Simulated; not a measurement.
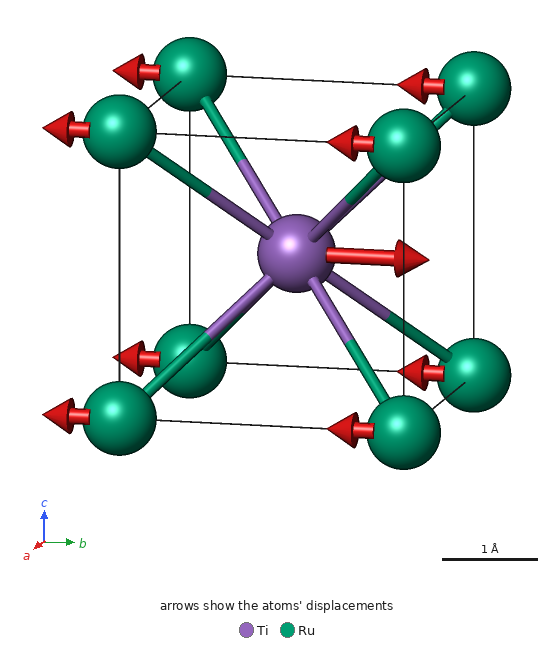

The lowest optical mode of solid TiRu, space group Pm-3m (No. 221), at the zone centre. The red arrows are the displacements of the atoms (eigenvector over the root of the mass), of arbitrary overall length and sign. Style: ball-and-stick. Shown: the cell of the calculation, slightly off an axis.

The calculation used DFT PBE, scalar-relativistic, plane waves, PAW.

Input
```yaml
crystal:
  lattice:
    - [3.0817413864, 0.0, 0.0]
    - [0.0, 3.0817413864, 0.0]
    - [0.0, 0.0, 3.0817413864]
  atoms:
    - { symbol: Ti, position: [0.5, 0.5, 0.5] }
    - { symbol: Ru, position: [0.0, 0.0, 0.0] }
basis:
  ecutwfc: 420
kpoints:
  mp_grid: { grid: [14, 14, 14] }
hamiltonian:
  xc: pbe
scf:
  occupations: { method: fermi_dirac, width: 0.15 }
output:
  eigenvalues: true
phonons:
  method: dfpt
  eigenvectors: true
```

The frequencies depend somewhat on the k-mesh and the smearing.

> Is the structure stable against all modes at this point?

Yes: this softest mode has a real frequency, and so have all others here. That speaks for this wave vector alone: the rest of the zone wasn't checked in this run. This is the T₁u mode (triply degenerate; one member of the set is drawn) at 215 cm⁻¹, the only optical level, infrared-active by symmetry. The Ti sublattice moves against the Ru sublattice, along b; the kinetic energy is shared as Ti 68 %, Ru 32 %. The crystal is a metal, so free carriers screen the infrared response.

Timing: the PBE phonon run behind this took 77 s of wall time on one thread (processor not recorded). The program was a development build.
